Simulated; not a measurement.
**Ba4Bi2O: geometry relaxation**

System: Ba4Bi2O (I4/mmm, 7 atoms in the cell).
Method: DFT PBEsol, scalar-relativistic, plane waves, PAW, no spin polarisation.

The structure derives from a Materials Project entry. It belongs to a series of runs on one base structure; here: Eu -> Ba on all its sites, cell and atoms relaxed. Figures and captions count atoms from 1; the log counts them from 0 in places.

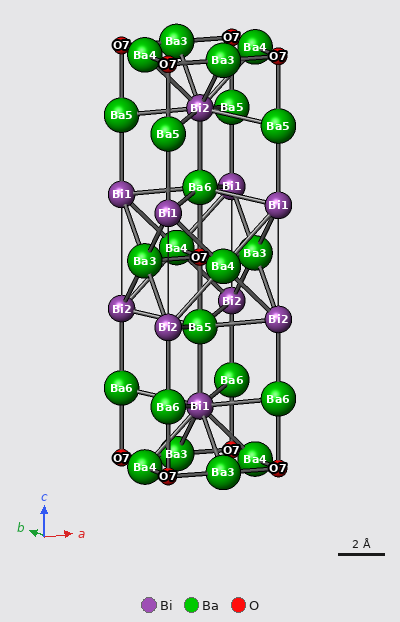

The input geometry (ball-and-stick view of the cell 2 times as large as that of the calculation, set on its symmetry axes, seen slightly off an axis; atoms are numbered from 1 in the order of the input). An atom can appear more than once, as a periodic image.

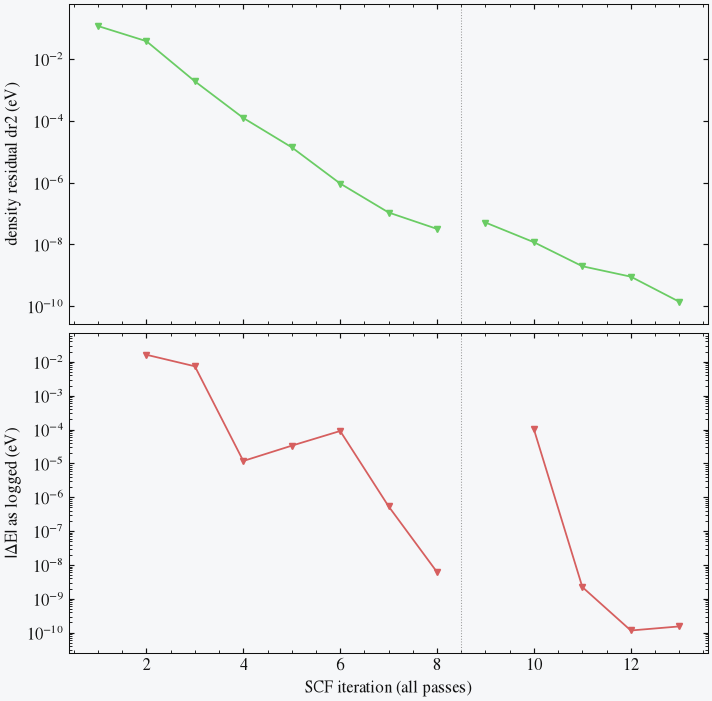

Convergence of the self-consistent field: density residual dr2 and size of the energy change against the SCF iteration. The dotted lines part the SCF passes of the relaxation: geometry steps, rejected trials and re-solves on a re-selected basis. The passes take 8 and 5 iterations.

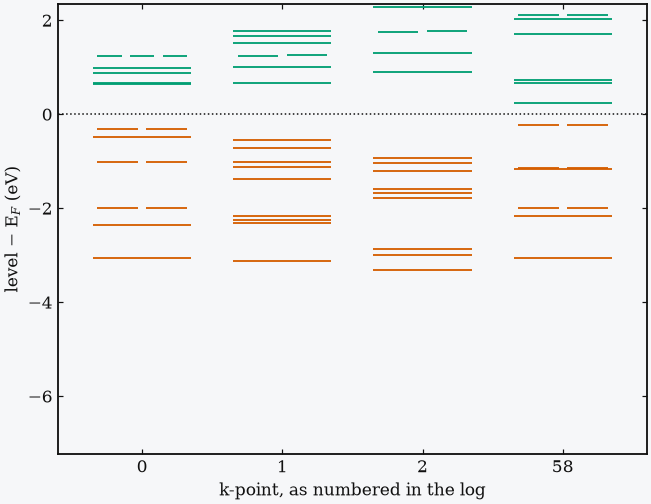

Kohn–Sham levels near the Fermi level (dotted) at the few k-points that the log prints; levels within 0.02 eV of each other stand side by side. Among these points the highest filled and lowest empty levels are 0.47 eV apart, which is the gap on the mesh.

These pictures come from the run below.

Input file
```yaml
crystal:
  lattice:
    - [-2.6209834444, 2.6209834444, 9.1607089475]
    - [2.6209834444, -2.6209834444, 9.1607089475]
    - [2.6209834444, 2.6209834444, -9.1607089475]
  atoms:
    - { symbol: Bi, position: [0.6384686742, 0.6384686742, 0.0] }
    - { symbol: Bi, position: [0.3615313258, 0.3615313258, 0.0] }
    - { symbol: Ba, position: [0.0, 0.5, 0.5] }
    - { symbol: Ba, position: [0.5, 0.0, 0.5] }
    - { symbol: Ba, position: [0.8309046606, 0.8309046606, 0.0] }
    - { symbol: Ba, position: [0.1690953394, 0.1690953394, 0.0] }
    - { symbol: O, position: [0.0, 0.0, 0.0] }
basis:
  ecutwfc: 420
kpoints:
  mp_grid: { grid: [8, 8, 8] }
hamiltonian:
  xc: pbesol
scf:
  occupations: { method: gaussian, width: 0.02 }
output:
  forces: true
  stress: true
  eigenvalues: true
relax:
  adjacent_minimum: "off"
  f_tol: 0.01
  max_steps: 50
  cell: { stress_tol: 0.1 }
```

Launch command:
```bash
dft run input.yaml --threads 8 --pin off --max-ram 14336MiB --backend cpu --events-out ev --progress --plain --runs-dir out
```

Log
```
basis.fft_grid_basis auto: the FFT boxes are laid along the combinations [[1, 0, 1], [0, 1, 1], [0, 0, 1]] of the cell's own vectors, 5.242, 5.242 and 9.882 Å long. The dense box has 36×36×72 points. Along the cell's own vectors, as sized, it would have 72×72×72, 4.00 times as many. Of the 16 symmetry operations that the crystal satisfies within crystal.symmetry.tolerance (time reversal apart; of a slab, those that keep its plane) the dense box along the cell's own vectors carries 16, and the one as laid loses 12 of those. basis.fft_grid_basis: typed keeps the cell's own vectors: state it where this run's energies or levels are differenced outside the engine with another run's, or held beside a run that keeps those vectors.
Engine: dft, x86_64-unknown-linux-gnu
Pseudopotentials: kind: paw
Pseudopotential: Bi, paw, valence charge 15, recommended cutoff 420 eV (normal), Bi.paw
Pseudopotential: Ba, paw, valence charge 10, recommended cutoff 420 eV (normal), Ba.paw
Pseudopotential: O, paw, valence charge 6, recommended cutoff 420 eV (normal), O.paw
Functional definition: PBEsol
  exchange = pbesol_x
  correlation = pbesol_c
Crystal: 7 atoms, lattice volume = 251.720 Å³
Basis set: ecut = 420 eV, 4967 PW (Γ), FFT grids on a1+a3, a2+a3, a3, exchange–correlation on 72×72×144 points (8 copies of the dense FFT grid, shifted against one another)
Bands: 46, of which v1, the nominal top of the filled ones, is band 38 counted from 1 (37 counted from 0)
Symmetry: 16 space group operations
Space group: I4/mmm (ITA 139), of the structure as read, at distance tolerance 6.3e-5 Å
k-points: 59 of 512
Non-local potential: Bi, projectors of the file, l = 0: 2, l = 1: 2, l = 2: 2, l = 3: 2
Non-local potential: Ba, projectors of the file, l = 0: 3, l = 1: 2, l = 2: 2, l = 3: 2
Non-local potential: O, projectors of the file, l = 0: 2, l = 1: 2, l = 2: 1
PAW form: soft (Blöchl's): semilocal exchange-correlation on the pseudo side does not see the compensation charge
PAW frozen core: Bi, regenerated for the run's functional, and the local potential with it (the file was generated under x = pbe(κ = 0.804, μ = 0.2195149727645171), c = pbe(β = 0.06672455060314922))
PAW frozen core: Ba, regenerated for the run's functional, and the local potential with it (the file was generated under x = pbe(κ = 0.804, μ = 0.2195149727645171), c = pbe(β = 0.06672455060314922))
PAW frozen core: O, regenerated for the run's functional, and the local potential with it (the file was generated under x = pbe(κ = 0.804, μ = 0.2195149727645171), c = pbe(β = 0.06672455060314922))
PAW one-centre angular grid: Bi, 590 points (default); XC on 64 Gauss nodes
PAW one-centre angular grid: Ba, 194 points (default); XC on 64 Gauss nodes
PAW one-centre angular grid: O, 110 points (default); XC on 64 Gauss nodes
Initial density: superposition of atomic densities (neutral atoms: chi_scale 0, normalization atom), corrected by the library's trained network
Initial wavefunctions: pseudopotential atomic-orbital guess
Functional: x = pbesol(κ = 0.804, μ = 0.12345679012345678), c = pbesol(β = 0.046)
SCF iter   1: F=—  HF=-48503.250211 eV  |F-HF|=—  |Δ(HF+E_count)|=         —  Δρ=6.60e-3  dr2=1.17e-1  ethr=1.77e-3  ⟨swp⟩=11.8  Hψ=15234  notcnv=0  defer=1
preconditioner: auto → Resta (q_TF=auto, 2.235 Å⁻¹)  ε∞=3.3  [insulator: Δε(μ)=0.459 eV  Ē_g=10.429 eV  σ=0.020 eV  W_gap=1.00  n_scr=50 (ndim 8)  ℏωp=15.9 eV  f_vac=0.004  D(μ)=0.00/eV (n_scr^D=0)  ε∞_Penn≈3.3]
SCF iter   2: F=—  HF=-48503.234055 eV  |F-HF|=—  |Δ(HF+E_count)|=   1.62e-2  Δρ=4.29e-3  dr2=3.78e-2  ethr=1.54e-4  ⟨swp⟩=2.8  Hψ=5339  notcnv=0  defer=126
SCF iter   3: F=—  HF=-48503.226656 eV  |F-HF|=—  |Δ(HF+E_count)|=   7.40e-3  Δρ=8.02e-4  dr2=1.90e-3  ethr=4.97e-5  ⟨swp⟩=2.4  Hψ=4369  notcnv=0  defer=134
SCF iter   4: F=—  HF=-48503.226668 eV  |F-HF|=—  |Δ(HF+E_count)|=   1.18e-5  Δρ=1.68e-4  dr2=1.24e-4  ethr=2.50e-6  ⟨swp⟩=2.0  Hψ=4583  notcnv=0  defer=134
SCF iter   5: F=—  HF=-48503.226634 eV  |F-HF|=—  |Δ(HF+E_count)|=   3.34e-5  Δρ=5.31e-5  dr2=1.39e-5  ethr=1.63e-7  ⟨swp⟩=2.0  Hψ=4583  notcnv=0  defer=134
SCF iter   6: F=—  HF=-48503.226725 eV  |F-HF|=—  |Δ(HF+E_count)|=   9.07e-5  Δρ=1.63e-5  dr2=9.36e-7  ethr=1.82e-8  ⟨swp⟩=2.0  Hψ=3793  notcnv=0  defer=137
SCF iter   7: F=—  HF=-48503.226725 eV  |F-HF|=—  |Δ(HF+E_count)|=   5.38e-7  Δρ=4.43e-6  dr2=1.08e-7  ethr=1.32e-10  ⟨swp⟩=12.7  Hψ=14965  notcnv=0
SCF iter   8: F=-48503.226725 eV  HF=-48503.226725 eV  |F-HF|=2.67e-8  |Δ(HF+E_count)|=   6.15e-9  Δρ=1.71e-6  dr2=3.18e-8  ethr=1.32e-10  ⟨swp⟩=5.0  Hψ=9578  notcnv=0
SCF 1 converged in 8 iterations: F = -48503.226725 eV  dr2 = 3.18e-8
  greatest PAW one-centre occupation: 0.986 electrons in one spin orbital (limit 2), on the Bi atom at site 1 (counted from 0), in its partial waves of l = 2
relax step   1: F+E_penalty+E_count = -48503.22672538 eV  Δ(F+E_penalty+E_count) = +0.000e0 eV  max|allowed force component| = 2.178e-3 eV/Å  Δτ_max = 0.0000 Å  P = +0.064 GPa  Ω = 251.720 Å³  (8 SCF iters, dr2 threshold 1.00e-7 eV, accepted)
Initial density: handed on by an earlier stage of this run
Initial wavefunctions: pseudopotential atomic-orbital guess (no wavefunctions were taken with the density)
iter 1 solved again at ethr=9.61e-7 eV; its pass at ethr=3.10e-3 eV (dr2=7.30e-4 eV) is discarded
SCF iter   1: F=—  HF=-48503.226624 eV  |F-HF|=—  |Δ(HF+E_count)|=         —  Δρ=3.79e-6  dr2=5.12e-8  ethr=9.61e-7  ⟨swp⟩=3.4  Hψ=21712  notcnv=0
eigensolver tolerance schedule: the retry pair's looser diagonalisation over-reported the residual by 14272.49 of it (diagonalisation noise at an unbounded share of the residual, at the tolerance the schedule requests for it); recorded, not acted on — ethr = c·dr2/N_el stays at c = 1.0e-1
preconditioner: auto → Resta (q_TF=auto, 2.235 Å⁻¹)  ε∞=3.3  [insulator: Δε(μ)=0.468 eV  Ē_g=10.464 eV  σ=0.020 eV  W_gap=1.00  n_scr=50 (ndim 8)  ℏωp=15.9 eV  f_vac=0.002  D(μ)=0.00/eV (n_scr^D=0)  ε∞_Penn≈3.3]
SCF iter   2: F=—  HF=-48503.226725 eV  |F-HF|=—  |Δ(HF+E_count)|=   1.01e-4  Δρ=2.10e-6  dr2=1.18e-8  ethr=6.73e-11  ⟨swp⟩=4.0  Hψ=9157  notcnv=0
SCF iter   3: F=—  HF=-48503.226725 eV  |F-HF|=—  |Δ(HF+E_count)|=   2.22e-9  Δρ=1.00e-6  dr2=1.97e-9  ethr=1.56e-11  ⟨swp⟩=2.0  Hψ=3827  notcnv=0
SCF iter   4: F=—  HF=-48503.226725 eV  |F-HF|=—  |Δ(HF+E_count)|=  1.16e-10  Δρ=5.35e-7  dr2=9.07e-10  ethr=2.59e-12  ⟨swp⟩=2.0  Hψ=3804  notcnv=0
SCF iter   5: F=-48503.226725 eV  HF=-48503.226725 eV  |F-HF|=1.16e-10  |Δ(HF+E_count)|=  1.53e-10  Δρ=2.73e-7  dr2=1.40e-10  ethr=1.00e-12  ⟨swp⟩=3.9  Hψ=12626  notcnv=0
SCF 2 converged in 5 iterations: F = -48503.226725 eV  dr2 = 1.40e-10
relax step   2: F+E_penalty+E_count = -48503.22672540 eV  Δ(F+E_penalty+E_count) = -2.231e-8 eV  max|allowed force component| = 2.260e-3 eV/Å  Δτ_max = 0.0000 Å  P = +0.064 GPa  Ω = 251.720 Å³  stress off target by 7.61e-2 GPa  SCF on the basis re-selected at this cell (its energy is not comparable with the rows above)  (5 SCF iters)
basis re-selected at this cell: Δ(F+E_penalty+E_count) = -2.231e-8 eV, ΔP = +0.000 GPa vs the last step (what re-selecting the basis moved, of the pressure what is left beyond the Pulay correction that the steps carried, after the strain that the cell walked since its last selection, with what the two solves' SCF thresholds leave and, on support functions, any second-order correction that the steps lacked; it is no measure of the basis error at this ecutwfc). This SCF's stress stands 7.61e-2 GPa from its target on what of the cell is left free (relax.cell.stress_tol is 1.00e-1 GPa) and its largest allowed force component is 2.26e-3 eV/Å (relax.f_tol is 1.00e-2 eV/Å): within both
SCF converged after 5 iterations
Free energy (F): -48503.226725 eV
Harris-Foulkes:  -48503.226725 eV  (|F-HF|=1.16e-10)
Internal energy: -48503.226725 eV  (E = F + TS)
E sigma→0 (E₀):  -48503.226725 eV
Fermi energy:    8.744657 eV
--- Per-component energies (eV) ---
  E_band       = -412.487739
  E_kinetic    = 1460.270283
  E_local      = -5154.002552  (includes V_loc(G=0)·N_el)
  E_nonlocal   = 1400.524795
  E_hartree    = 1783.107953
  E_xc         = -1042.022952
  E_vxc        = -926.340899  (∫ρ·V_xc dr)
  E_paw        = -41734.621840  (= ΣΔE_a)
  E_vpaw       = -759.156837  (= ΣTr[D̂ρ^β])
  E_aug_tail   = 0.001420  (compensation charges beyond the density's cutoff)
  E_ewald      = -5217.304357
  E_core_change = 0.820525  (= ΣΔE_core)
  E_smearing   = -0.000000  (= −TS)
  E_closure    = -0.000000  (closes the sum)
  Σ components = -48503.226725   (vs F -48503.226725, Δ=0.00e0)
--- Forces (eV/Å), atoms counted from 1 ---
  atom   1  Bi     0.00000000    -0.00000000     0.00060959
  atom   2  Bi    -0.00000000     0.00000000    -0.00060959
  atom   3  Ba     0.00000000     0.00000000     0.00000000
  atom   4  Ba     0.00000000     0.00000000    -0.00000000
  atom   5  Ba     0.00000000     0.00000000    -0.00225958
  atom   6  Ba     0.00000000     0.00000000     0.00225958
  atom   7  O     -0.00000000     0.00000000     0.00000000
  max |Σ_I F_I| component: 4.34e-19 eV/Å
--- Stress (GPa, compression-positive) ---
        0.057308       0.000000      -0.000000
        0.000000       0.057308      -0.000000
       -0.000000       0.000000       0.076119
  P = ⅓ Tr σ = 0.0636 GPa (0.636 kbar)
--- Band table (eV; the first three rows and the last of 59) ---
  k-point 0: bands = ["-19.5162", "-19.4983", "-19.0431", "-18.7664", "-12.7184", "-12.7182", "-12.7151", "-12.7109", "-12.7107", "-12.7107", "-12.7100", "-12.7100", "-12.7095", "-12.7077", "-8.4670", "-5.0120", "-4.9329", "-4.9329", "-4.7321", "-4.7125", "-4.7125", "-4.5687", "-4.5687", "-4.2321", "-4.0565", "-3.7512", "-3.7512", "-1.1422", "-0.7427", "5.6912", "6.3766", "6.7429", "6.7429", "7.7299", "7.7299", "8.2574", "8.4363", "8.4363", "9.3959", "9.4185", "9.6256", "9.7310", "9.9742", "9.9784", "9.9784", "11.4311"]
  k-point 1: bands = ["-19.5138", "-19.4986", "-19.0224", "-18.7858", "-12.7188", "-12.7186", "-12.7151", "-12.7112", "-12.7104", "-12.7103", "-12.7102", "-12.7100", "-12.7089", "-12.7074", "-8.5862", "-5.0090", "-4.8721", "-4.8090", "-4.7356", "-4.7262", "-4.6883", "-4.5749", "-4.5293", "-4.2257", "-4.0686", "-3.8426", "-3.7224", "-1.0305", "-0.7355", "5.6122", "6.4250", "6.4894", "6.5696", "7.3697", "7.6246", "7.7236", "8.0301", "8.2040", "9.4127", "9.7552", "9.9910", "10.0047", "10.2682", "10.4066", "10.5072", "11.5865"]
  k-point 2: bands = ["-19.5084", "-19.4995", "-18.9711", "-18.8320", "-12.7190", "-12.7189", "-12.7149", "-12.7115", "-12.7107", "-12.7101", "-12.7097", "-12.7096", "-12.7076", "-12.7067", "-8.8495", "-4.9730", "-4.8687", "-4.7916", "-4.7168", "-4.6911", "-4.6623", "-4.6374", "-4.2249", "-4.1959", "-4.0964", "-3.8258", "-3.6495", "-0.8389", "-0.7783", "5.4263", "5.7487", "5.8666", "6.9526", "7.0668", "7.1503", "7.5384", "7.7146", "7.8099", "9.6389", "10.0455", "10.4957", "10.5087", "11.0252", "11.1956", "11.2549", "11.7344"]
  k-point 58: bands = ["-19.5109", "-19.5036", "-19.0431", "-18.7664", "-12.7184", "-12.7182", "-12.7136", "-12.7123", "-12.7114", "-12.7114", "-12.7093", "-12.7092", "-12.7092", "-12.7079", "-8.4665", "-4.9932", "-4.9508", "-4.9508", "-4.6704", "-4.6434", "-4.6434", "-4.6190", "-4.6190", "-4.3473", "-4.0565", "-3.7521", "-3.7521", "-1.0223", "-0.8069", "5.6826", "6.5675", "6.7419", "6.7419", "7.5715", "7.6023", "7.6023", "8.5103", "8.5103", "8.9784", "9.4146", "9.4807", "10.4523", "10.7627", "10.8463", "10.8463", "11.1411"]
--- Relaxed structure (1 steps of the walk, 1 accepted, 1 SCFs on fresh bases) ---
  F+E_penalty+E_count = -48503.22672540 eV   max|allowed force component| = 2.260e-3 eV/Å   (the final SCF, on the basis selected at the relaxed cell)
  cell:  # Å, volume = 251.7199 Å³
    - [-2.6209834444, 2.6209834444, 9.1607089475]
    - [2.6209834444, -2.6209834444, 9.1607089475]
    - [2.6209834444, 2.6209834444, -9.1607089475]
  atoms:
    - { symbol: Bi, position: [0.6384686742, 0.6384686742, 0.0] }
    - { symbol: Bi, position: [0.3615313258, 0.3615313258, 0.0] }
    - { symbol: Ba, position: [0.0, 0.5, 0.5] }
    - { symbol: Ba, position: [0.5, 0.0, 0.5] }
    - { symbol: Ba, position: [0.8309046606, 0.8309046606, 0.0] }
    - { symbol: Ba, position: [0.1690953394, 0.1690953394, 0.0] }
    - { symbol: O, position: [0.0, 0.0, 0.0] }
```

Trajectory as extended XYZ (Å, eV, eV/Å), 2 frames, from step=1 to step=2
```
7
Lattice="-2.6210 2.6210 9.1607 2.6210 -2.6210 9.1607 2.6210 2.6210 -9.1607" Properties=species:S:1:pos:R:3:forces:R:3 step=1 energy=-48503.22673 pressure_GPa=0.06
Bi    0.0000    0.0000   11.6977    0.0000   0.0000   0.0006
Bi    0.0000    0.0000    6.6238    0.0000   0.0000  -0.0006
Ba    2.6210    0.0000    0.0000    0.0000   0.0000   0.0000
Ba    0.0000    2.6210    0.0000    0.0000   0.0000   0.0000
Ba    0.0000    0.0000   15.2234    0.0000   0.0000  -0.0022
Ba    0.0000    0.0000    3.0981    0.0000   0.0000   0.0022
O     0.0000    0.0000    0.0000    0.0000   0.0000   0.0000
7
Lattice="-2.6210 2.6210 9.1607 2.6210 -2.6210 9.1607 2.6210 2.6210 -9.1607" Properties=species:S:1:pos:R:3:forces:R:3 step=2 energy=-48503.22673 pressure_GPa=0.06
Bi    0.0000    0.0000   11.6977    0.0000   0.0000   0.0006
Bi    0.0000    0.0000    6.6238    0.0000   0.0000  -0.0006
Ba    2.6210    0.0000    0.0000    0.0000   0.0000   0.0000
Ba    0.0000    2.6210    0.0000    0.0000   0.0000   0.0000
Ba    0.0000    0.0000   15.2234    0.0000   0.0000  -0.0023
Ba    0.0000    0.0000    3.0981    0.0000   0.0000   0.0023
O     0.0000    0.0000    0.0000    0.0000   0.0000   0.0000
```

Results in brief

- outcome: converged
- space group (tolerance 0.01 Å): I4/mmm (139)
- electrons treated: 76
- free energy: −48503.2267 eV
- Fermi energy: 8.745 eV
- gap on the k-point mesh: 0.47 eV
- pressure: 0.06 GPa
- final volume: 251.72 Å³
- largest force (length of the vector) at the end: 0.002 eV/Å
- final cell: a = 9.882 Å, b = 9.882 Å, c = 9.882 Å, α = 149.24°, β = 149.24°, γ = 44.06°
- hardware: 8 threads of AMD EPYC (Zen 5), 32 GiB of memory available, shared host
- wall time: 4.4 s (CPU time 32 s)
- peak memory: 1.3 GiB

Spin–orbit coupling is left out, which matters for Bi.
